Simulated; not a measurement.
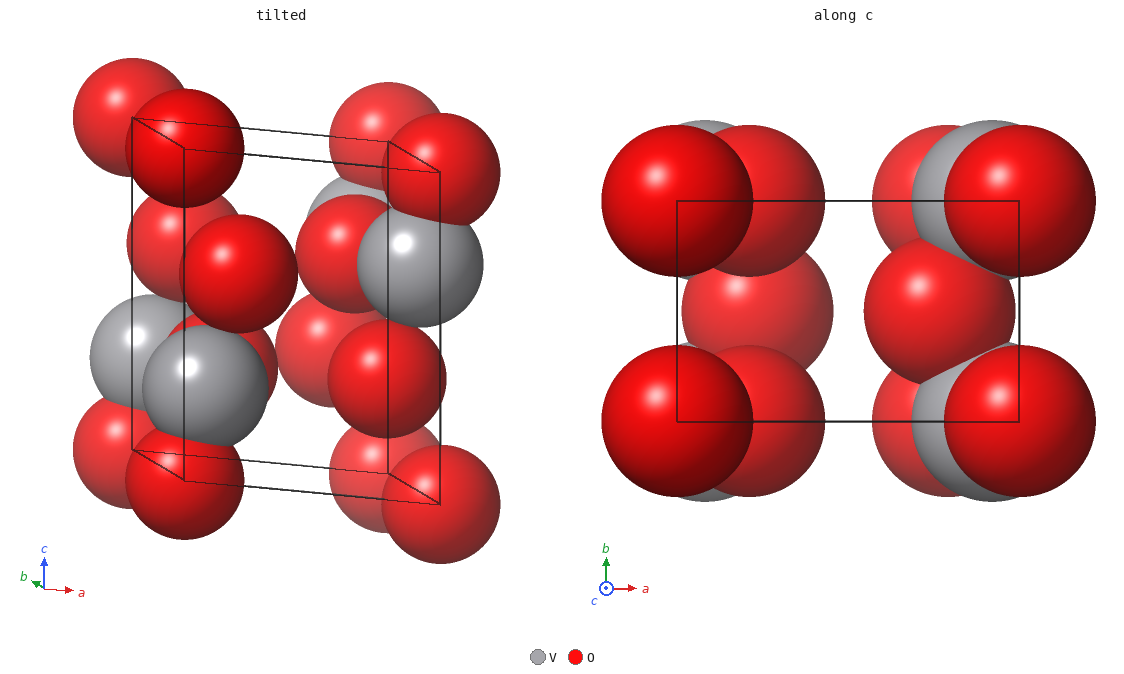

Structure drawing (space-filling), viewed slightly off an axis and along the c axis. The conventional unit cell is drawn as a box.

V2O5, space group P2/m (No. 10), a = 5.06 Å, b = 3.22 Å, c = 6.29 Å, α = 90.00°, β = 98.47°, γ = 90.00°.

All computed values are from DFT PBEsol, scalar-relativistic, plane waves, PAW. Settings: 420 eV cutoff, k-points about 0.24 Å⁻¹ apart, Gaussian smearing of 0.02 eV, no spin polarisation.

What does the calculation say: metal or gapped?

A semiconductor at this level, with a gap of 1.64 eV.

What is the computed pressure?

The computed pressure is 0.0 GPa, close to zero.

Starting structure: a structure listed in the Materials Project, with elements exchanged, so it need not be a known form of the compound. Earlier steps of the study, as a rule a relaxation of our own, may have changed the cell and positions, so they can lie some per cent off the listed ones. The program was used for an electronic-structure calculation on it.

The run behind this (7 atoms in its input, 2 SCF iterations) took 7.8 s on 2 threads of AMD EPYC 9R45 (Zen 5), with a peak memory of 0.6 GiB. The host was shared, so the time is rough. The program was a development build.
